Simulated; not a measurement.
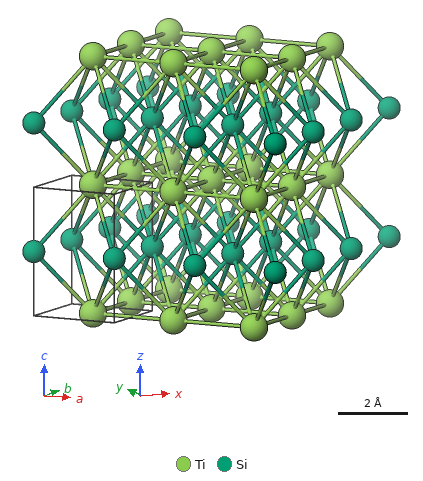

A scan of a crystal of TiSi (Cmmm): the cell is strained equally along x and y and separately along z, with the atoms kept at their fractional coordinates. x, y and z are the Cartesian axes of the input. The picture shows the reference cell. Style: ball-and-stick. Shown: the cell of the calculation, repeated 3 × 3 × 2 with one cell outlined, slightly off an axis.

Theory: DFT PBEsol, scalar-relativistic, plane waves, PAW. Settings: plane-wave cutoff 420 eV; k-point mesh 18 × 18 × 12; occupations gaussian; smearing width 0.15 eV; no spin polarisation. Energies (free energies at the smearing named) are counted from the cell as listed in its source, which wasn't relaxed.

```xyz
2
Lattice="1.8162 -2.1176 0.0000 1.8162 2.1176 0.0000 0.0000 0.0000 3.8039" Properties=species:S:1:pos:R:3 pbc="T T T"
Ti    1.8162    0.0000    0.0000
Si    0.0000    0.0000    1.9020
```

Predict the energy profile on a grid with rows −0.030, −0.015, 0.000, 0.015, 0.030 and columns −0.030, −0.015, 0.000, 0.015, 0.030 (strain along x and y; strain along z).

Answer. Rows: strain along x and y; columns: strain along z; values in meV/atom.

```
        −0.030  −0.015  0.000  0.015  0.030
−0.030    18.1     5.4   −1.1   −1.9    2.4
−0.015     2.4    −5.0   −6.7   −3.0    5.7
 0.000    −0.4    −2.9    0.0    7.9   20.5
 0.015     8.1    10.3   17.5   29.3   45.5
 0.030    26.6    33.2   44.5   60.1   79.7
```

In pairs of (strain along x and y; strain along z): the lowest computed point lies at (−0.015, 0.000) (−6.7 meV/atom), the highest at (0.030, 0.030) (79.7 meV/atom). The valley is tilted: raising the in-plane strain is made harder by raising the strain along z (cross term 0.57 of the geometric mean of the two curvatures). Over the ranges scanned the energy rises more along the first axis, the in-plane strain. The pressure runs from −13.7 GPa at (0.030, 0.030) to 10.0 GPa at (−0.030, −0.030).

As a map, interpolated between the computed points (dots):

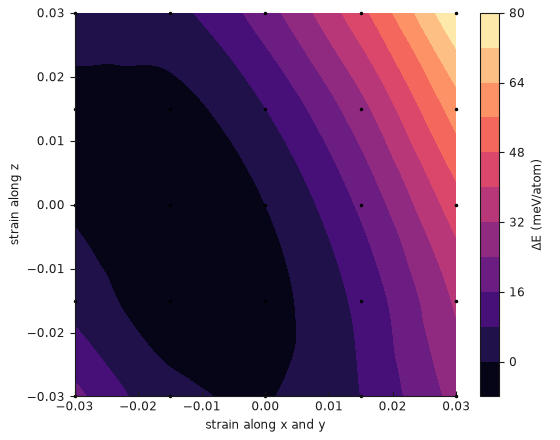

Timing: 25 of the runs behind this (PBEsol single point; inputs of 2 atoms) took 7.9 to 23 s of wall time each (median 19 s), on one thread of AMD EPYC 7R43 (Zen 3) or Intel Xeon 6975P-C (Granite Rapids). Launch command: `dft run input.yaml --threads 1 --pin off --max-ram 2560MiB --backend cpu --events-out ev --progress --plain --runs-dir out`. The hosts were shared, so the times are rough. The program was a development build.
